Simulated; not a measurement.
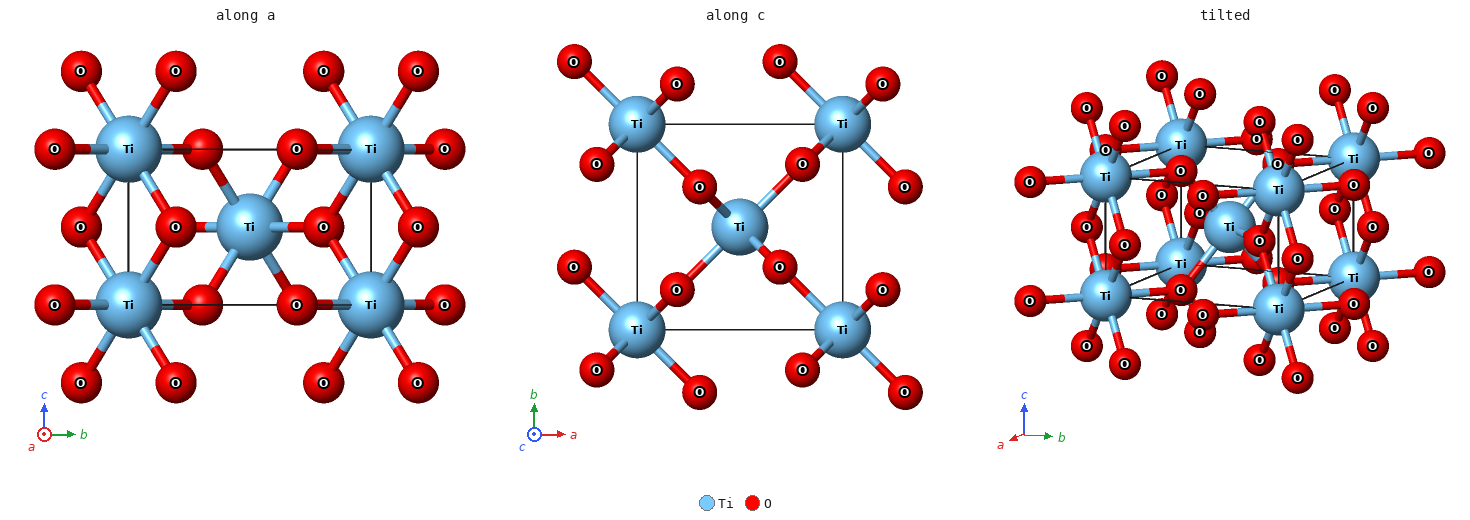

An orthographic ball-and-stick view of the structure, along the a axis, along the c axis and slightly off an axis. The parallelepiped is the conventional unit cell. A few atoms beyond the faces are included.

The bonds drawn are O–Ti up to 2.45 Å (cut-off distances).

The composition is TiO$_{2}$.

### What is the name of this structure type?

Rutile.

### What surrounds each Ti atom?

Six O in a distorted octahedral arrangement. Some metal-metal contacts may not be counted.

### How many neighbours does O have, and of what kind?

Three Ti.

### Describe the bonded network.

The bonds build a three-dimensional framework.

The model was built from a structure listed in the Materials Project. Earlier steps of the study, as a rule a relaxation of our own, may have changed the cell and positions, so they can lie some per cent off the listed ones. A calculation with the program used it as input.

Timing: the run behind this (12 atoms in its input, 2 SCF iterations) took 34 s (wall time) on 2 threads of Arm Neoverse V1, with a peak memory of 0.73 GiB. The host was shared with other jobs. The program was a development build.
